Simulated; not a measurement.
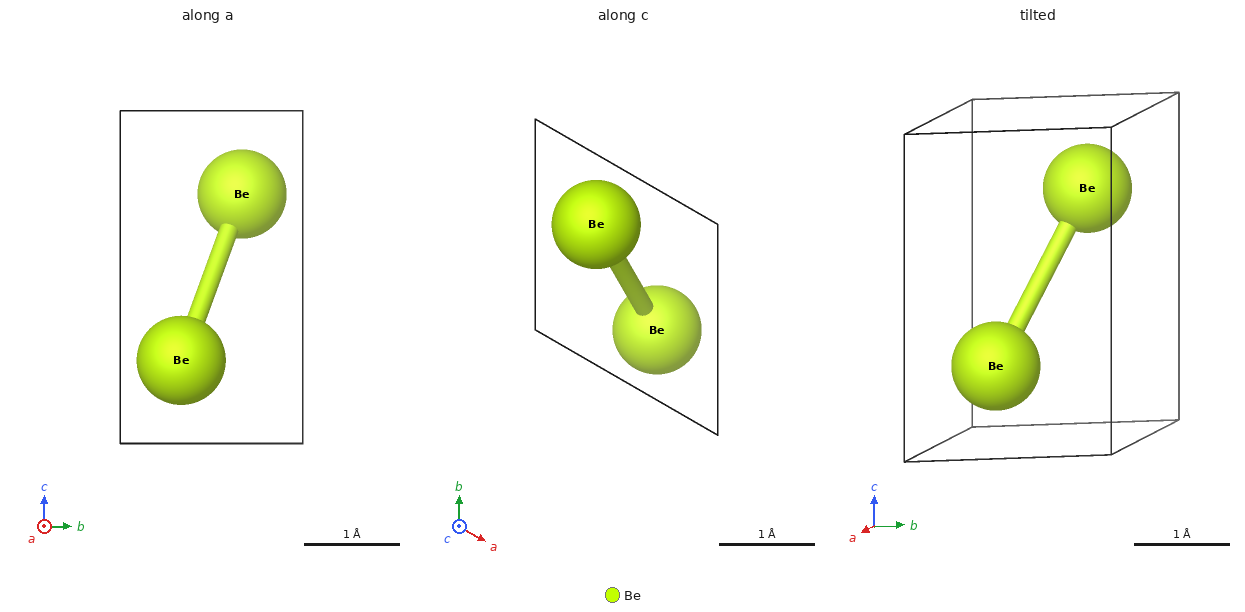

A ball-and-stick rendering, viewed along the a axis, along the c axis and slightly off an axis. One conventional unit cell is framed, with atoms on its boundary repeated.

The box has a = 2.219 Å, b = 2.219 Å, c = 3.502 Å, α = 90.00°, β = 90.00°, γ = 120.00°.

Question: Determine the atoms per cell.

Answer: 2 (beryllium), counting shared atoms by their share.

Question: Which of the 230 space groups is it?

Answer: P6_3/mmc (No. 194), with Be on 2d.

Question: How do the bonded atoms link up through the crystal?

Answer: The bonds build a three-dimensional framework.

The structure was taken from a structure listed in the Materials Project. The cell was then strained or its atoms displaced on purpose. A calculation with the program used it as input.

At this level of theory the cell isn't at rest (compressed, at 6 GPa), so its distances can differ from those at equilibrium, the more so the softer the solid.

The run behind this (2 atoms in its input) took 8.1 s on one thread (processor not recorded). The program was a development build.
